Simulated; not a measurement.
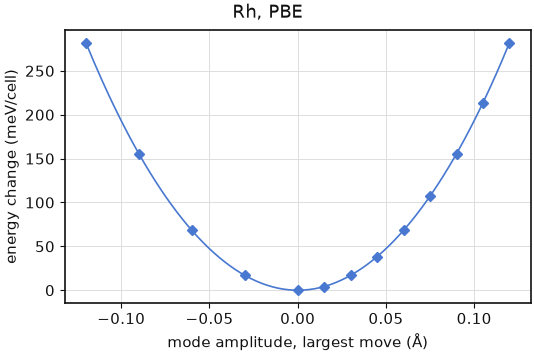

The plot gives the computed energy change against mode amplitude for Rh, space group Fm-3m (No. 225).

Cell as given: a = 2.708 Å, b = 2.708 Å, c = 3.830 Å, α = 90.00°, β = 90.00°, γ = 90.00°; 2 atoms.

Computed with an electronic-structure code: a normal mode of the cell frozen into a crystal at growing amplitude, by plane-wave density functional theory with PAW datasets, free energies less that of the undisturbed cell; scalar-relativistic. Level: PBE, no spin polarisation.

```
       setting                   value
   wave cutoff                  420 eV
        k mesh                22×22×16
   occupations                Gaussian
smearing width                 0.15 eV
       k shift  (0, 0, 0) (mesh steps)
         start                 relaxed
```

The points at mode amplitude −0.09, −0.03, 0.06 and 0.12 follow from computed ones by symmetry.

Give the values behind the plot as a table.

```
mode amplitude, largest move (Å)  energy change (meV/cell)
                          -0.120                     282.0
                          -0.090                     155.6
                          -0.060                      68.3
                          -0.030                      17.0
                           0.000                       0.0
                           0.015                       4.2
                           0.030                      17.0
                           0.045                      38.3
                           0.060                      68.3
                           0.075                     107.3
                           0.090                     155.6
                           0.105                     213.7
                           0.120                     282.0
```

Cost: 9 of the runs behind this (PBE single point; inputs of 2 atoms) took 7.5 to 21 s of wall time each (median 12 s), on 2 threads of Intel Xeon at 2.7 GHz. Launch command: `dft run input.yaml --threads 2 --pin off --max-ram 5120MiB --backend cpu --events-out ev --progress --plain --runs-dir out`. The hosts were shared, and the program was a development build.
